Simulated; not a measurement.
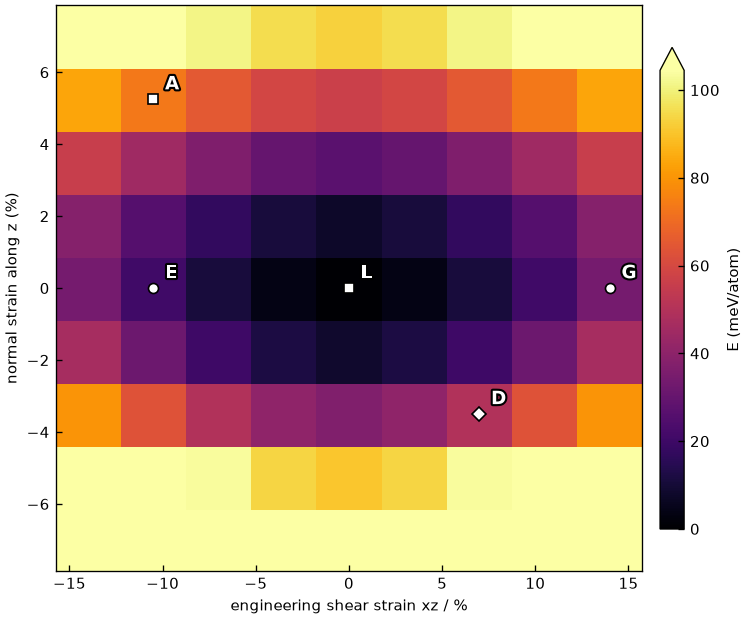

W3N4 (Pm-3m, No. 221; 7 atoms in the cell). The energy is mapped over two homogeneous strains (x, y and z along the cube axes). Coordinates scanned: (1) engineering shear strain xz; (2) normal strain along z. Nothing is relaxed (symmetry fixes all fractional coordinates). The scan uses a 9 × 9 grid; 45 points were computed and 36 follow by symmetry. Points are written as (first, second). All energies are given in meV/atom relative to the lowest grid point. Level of theory: DFT PBEsol, scalar-relativistic, plane waves, PAW. Settings: cutoff 520 eV, k-mesh 10×10×10, gaussian smearing 0.15 eV, no spin polarisation.

In the figure: one coloured cell a grid point, one colour for all values above the top of the scale, lettered points.

Rank the lettered points by energy, lowest first.

L (0 meV/atom), E (20 meV/atom), G (34 meV/atom), D (50 meV/atom), A (73 meV/atom).

Which space group has the cell at each letter?

A: P2/m; D: P2/m; E: Cmmm; G: Cmmm; L: Pm-3m.

What kind of point is each of A, D, L: minimum, saddle, maximum or slope?

A: on a slope; D: on a slope; L: minimum. (In these two coordinates alone; a stationary point may lie a little off the grid point.)

PAW datasets: the set soft_1.

The run behind this (7 atoms in its input) took 23 min (wall time) on 4 threads of Arm Neoverse N1. Launch command: `dft run input.yaml --threads 4 --pin off --max-ram 8192MiB --backend cpu --events-out ev --progress --plain --runs-dir out`. The host was shared, and the program was a development build.
